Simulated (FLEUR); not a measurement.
# A series of single points on CuO

System: CuO (4 atoms in the cell).
Method: Kohn-Sham DFT of a periodic cell, PBEsol, all-electron, no spin polarisation (FLEUR MaX-R8.1 (later development tree)).

The 7 runs differ only in the geometry, by an even scaling of the cell at fixed fractional positions. The structure derives from an entry of the Crystallography Open Database.

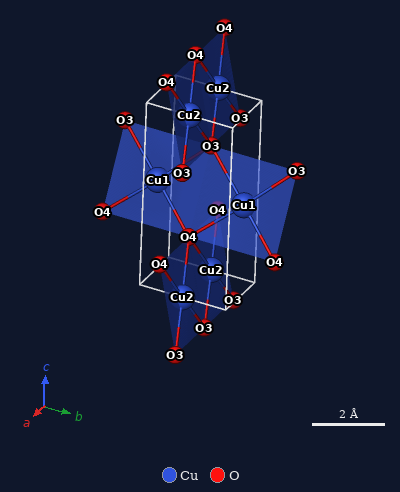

Figure 1. The structure of run 4 (polyhedral view of the cell of the calculation, seen slightly off an axis; polyhedra are completed across the faces of the cell; atoms are numbered from 1 in the order of the input). An atom can appear more than once, as a periodic image.

### Input of run 4
```
<?xml version="1.0" encoding="UTF-8" standalone="no"?>
<fleurInput fleurInputVersion="0.39">
   <comment>
      CuO                                                                                                 
   </comment>
   <calculationSetup>
      <cutoffs Kmax="5.36" Gmax="16.6" GmaxXC="16.6" numbands="0"/>
      <scfLoop itmax="60" minDistance="0.00001" maxIterBroyd="15" imix="Anderson" alpha="0.05" precondParam="0.0" spinf="2.0" sdNocoIR="T"/>
      <coreElectrons ctail="T" frcor="F" kcrel="0" coretail_lmax="0"/>
      <xcFunctional name="PBEs" relativisticCorrections="F"/>
      <magnetism jspins="1"/>
      <soc l_soc="F" theta="0.0" phi="0.0" spav="F"/>
      <expertModes spex="0" secvar="F"/>
      <geometryOptimization l_f="T" forcealpha="1.0" forcemix="BFGS" epsdisp="0.0005" epsforce="0.0002"/>
      <ldaU l_linMix="F" mixParam="0.05" spinf="1.0"/>
   </calculationSetup>
   <cell>
      <bzIntegration valenceElectrons="50.0" mode="hist" fermiSmearingEnergy="0.00183747">
         <kPointListSelection listName="default-1"/>
         <!-- k-points included here -->
         <xi:include xmlns:xi="http://www.w3.org/2001/XInclude" href="kpts.xml"> </xi:include>
      </bzIntegration>
      <!-- symmetry operations included here -->
      <xi:include xmlns:xi="http://www.w3.org/2001/XInclude" href="sym.xml"> </xi:include>
      <bulkLattice scale="1.0">
         <bravaisMatrix>
            <row-1>    4.4307463580433897    -3.2378567418896398     0.0000000000000000</row-1>
            <row-2>    4.4307463580433897     3.2378567418896398     0.0000000000000000</row-2>
            <row-3>   -1.6262120466597478     0.0000000000000000     9.5609491270371745</row-3>
         </bravaisMatrix>
      </bulkLattice>
   </cell>
   <atomSpecies>
      <species name="Copper (Cu)" element="Cu" atomicNumber="29">
         <mtSphere radius="1.83" gridPoints="625" logIncrement="0.019"/>
         <atomicCutoffs lmax="8" lnonsphr="8"/>
         <electronConfig flipSpins="F">
            <coreConfig>(1s1/2) (2s1/2) (2p1/2) (2p3/2)</coreConfig>
            <valenceConfig>(3s1/2) (3p1/2) (3p3/2) (4s1/2) (3d3/2) (3d5/2)</valenceConfig>
            <stateOccupation state="(4s1/2)" spinUp="0.500000" spinDown="0.500000"/>
         </electronConfig>
         <energyParameters s="4" p="4" d="3" f="4"/>
         <lo type="SCLO" l="0" n="3" eDeriv="0"/>
         <lo type="SCLO" l="1" n="3" eDeriv="0"/>
         <lo type="SCLO" l="1" n="3" eDeriv="1"/>
         <lo type="SCLO" l="2" n="3" eDeriv="2"/>
         <lo type="SCLO" l="3" n="4" eDeriv="2"/>
      </species>
      <species name="Oxygen (O)" element="O" atomicNumber="8">
         <mtSphere radius="1.4" gridPoints="481" logIncrement="0.022"/>
         <atomicCutoffs lmax="8" lnonsphr="8"/>
         <electronConfig flipSpins="F">
            <coreConfig>(1s1/2)</coreConfig>
            <valenceConfig>(2s1/2) (2p1/2) (2p3/2)</valenceConfig>
            <stateOccupation state="(2p1/2)" spinUp="0.666667" spinDown="0.666667"/>
            <stateOccupation state="(2p3/2)" spinUp="1.333333" spinDown="1.333333"/>
         </electronConfig>
         <energyParameters s="2" p="2" d="3" f="4"/>
         <lo type="SCLO" l="0" n="2" eDeriv="2"/>
         <lo type="SCLO" l="1" n="2" eDeriv="2"/>
         <lo type="SCLO" l="2" n="3" eDeriv="2"/>
      </species>
   </atomSpecies>
   <atomGroups>
      <atomGroup species="Copper (Cu)">
         <relPos label="                   1">.4968000000 .0032000000 1.000/2.000</relPos>
         <relPos label="                   2">.0032000000 .4968000000 .0000000000</relPos>
         <force calculate="T" relaxXYZ="TTT"/>
      </atomGroup>
      <atomGroup species="Oxygen (O)">
         <relPos label="                   3">.4056000000 -.4286000000 -.2463000000</relPos>
         <relPos label="                   4">-.4286000000 .4056000000 .2537000000</relPos>
         <force calculate="T" relaxXYZ="TTT"/>
      </atomGroup>
   </atomGroups>
   <output dos="F" band="F" slice="F">
      <checks vchk="F" cdinf="F"/>
      <bandDOS minEnergy="-.5*Htr" maxEnergy="0.5*Htr" sigma="0.015" storeEVData="T"/>
      <vacuumDOS vacdos="F" integ="F" star="F" nstars="0" locx1="0.0" locy1="0.0" locx2="0.0" locy2="0.0" nstm="0" tworkf="0.0"/>
      <unfoldingBand unfoldBand="F" supercellX="1" supercellY="1" supercellZ="1"/>
      <plotting iplot="0" polar="F">
         <plot TwoD="T" vec1="  1.0  0.0  0.0" vec2="  0.0  1.0  0.0" vec3="  0.0  0.0  1.0" zero="  0.0  0.0  0.0" file="plot"/>
      </plotting>
      <chargeDensitySlicing numkpt="0" minEigenval="0.0" maxEigenval="0.0" nnne="0" pallst="F"/>
      <specialOutput eonly="F"/>
      <moessbauerParams electricFieldGradient="T" isomerShift="T" coreHyperfine="T" valenceHyperfine="T"/>
      <magneticCircularDichroism mcd="F" energyLo="-10.0" energyUp="0.0"/>
   </output>
  <!-- We include the file relax.xml here to enable relaxations (see documentation) -->
  <xi:include xmlns:xi="http://www.w3.org/2001/XInclude" href="relax.xml"> <xi:fallback/> </xi:include>
</fleurInput>
```

Command:
```bash
inpgen -f crystal.txt -profile fastHighL; mpirun -n 4 fleur_MPI -pe_per_kpt 1
```

Lattice vectors (Å) and fractional positions of run 4:
```
   2.344650   -1.713400    0.000000
   2.344650    1.713400    0.000000
  -0.860554    0.000000    5.059436
Cu  0.496800  0.003200  0.500000
Cu  0.003200  0.496800  0.000000
O   0.405600  0.571400  0.753700
O   0.571400  0.405600  0.253700
```

Run 6 has the same physical settings and fractional positions; its lattice vectors (Å) are:
```
   2.375504   -1.735947    0.000000
   2.375504    1.735947    0.000000
  -0.871879    0.000000    5.126016
```

### Results, with one run withheld

| run | volume per atom (Å³) | free energy per atom, from the lowest run given (meV) |
| --- | --- | --- |
| 1 | 9.553 | 12.84 |
| 2 | 9.756 | 3.66 |
| 3 | 9.959 | 0.00 |
| 4 | 10.163 | 1.23 |
| 5 | 10.366 | 6.83 |
| 6 | 10.569 | ? |
| 7 | 10.772 | 29.34 |

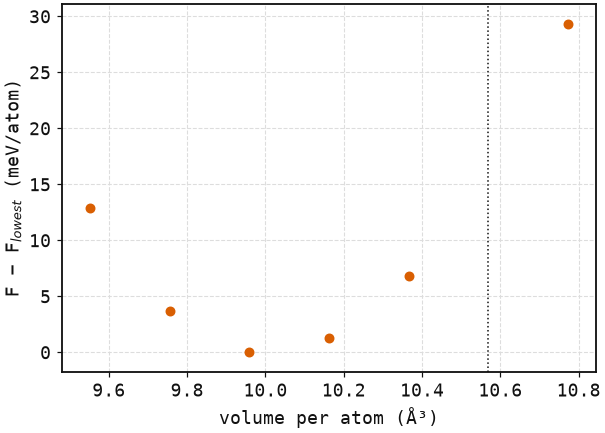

Figure 2. Free energy per atom of the runs given; the dotted line marks run 6.

Estimate the energy of run 6 from the others.

A cubic polynomial in V^(−2/3) (the Birch–Murnaghan form), fitted to the 6 runs given, misses them by at most 0.01 meV per atom. With x = V^(−2/3) − 0.21428 Å⁻², it reads F = 0.17592 − 596.62 x + 2.7948e+05 x² + 3.8996e+05 x³ (meV per atom). At run 6 it gives 16.35 meV per atom, and the run itself gives 16.35. The fit has its minimum at 10.007 Å³ per atom, where V d²F/dV² gives 185 GPa. Cell shape and fractional positions are held, so this is the stiffness under even scaling; the relaxed bulk modulus wasn't computed.

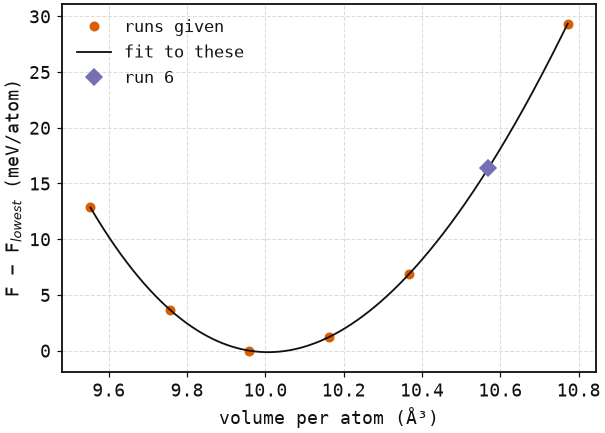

Figure 3. The fit and the withheld run.

### Output (run 6)
```
Welcome to FLEUR        (www.flapw.de)
      MaX-Release 8.1          (www.max-centre.eu)

 ========== k-point set info ==========
 Selected k-point list: default-1
 k-point list type: mesh
 10 x 10 x 5
 Number of k points: 141

 ------------Calculation Setup---------------------------
 Number of MPI-tasks      :            4
 Number of PE/node        :            4
 Number of OMP-threads    :            1
 Using exactly            1  PE per kpt
 Using exactly            1  PE per kpt
 k-points in parallel     :            4
 pe's per k-point         :            1
 No of k-point loops      :           35
 Info/Warning             : your k-point parallelism is not fully load-balanced
 Using exactly            1  PE per kpt
 Using exactly            1  PE per kpt
 Eigenvalue solver        :       lapack
 Number of basis functions:          897
 Approximate size of matrices (H+S) per k-point:         0.024 GB
 --------------------------------------------------------

 Iteration:     1   Distance:      48.24491871 me/bohr^3

 Iteration:     2   Distance:      36.54524969 me/bohr^3

 Iteration:     3   Distance:      15.24072845 me/bohr^3

 Iteration:     4   Distance:      12.19374501 me/bohr^3

 Iteration:     5   Distance:       5.59643885 me/bohr^3

 Iteration:     6   Distance:       2.95386540 me/bohr^3

 Iteration:     7   Distance:       1.12462191 me/bohr^3

 Iteration:     8   Distance:       0.13870645 me/bohr^3

 Iteration:     9   Distance:       0.10224716 me/bohr^3

 Iteration:    10   Distance:       0.01067155 me/bohr^3

 Iteration:    11   Distance:       0.01826565 me/bohr^3

 Iteration:    12   Distance:       0.00235753 me/bohr^3

 Iteration:    13   Distance:       0.00116543 me/bohr^3

 Iteration:    14   Distance:       0.00049004 me/bohr^3

 Iteration:    15   Distance:       0.00005544 me/bohr^3

 Iteration:    16   Distance:       0.00004445 me/bohr^3

 Iteration:    17   Distance:       0.00002716 me/bohr^3

 Iteration:    18   Distance:       0.00000961 me/bohr^3

 ********************************************************************
 Run finished successfully
 Stop message:
   all done
 ********************************************************************
```

Notes: The run has no spin polarisation, so a magnetic state may lie lower.

Wall time of the runs with 4 atoms in the input: PBEsol equation of state (6 runs), 5.1 to 5.8 min each; PBEsol single point, 9.1 min. They ran on 4 MPI ranks of Intel Xeon Platinum 8488C (Sapphire Rapids). This isn't a like-for-like benchmark. The hosts were shared with other jobs.
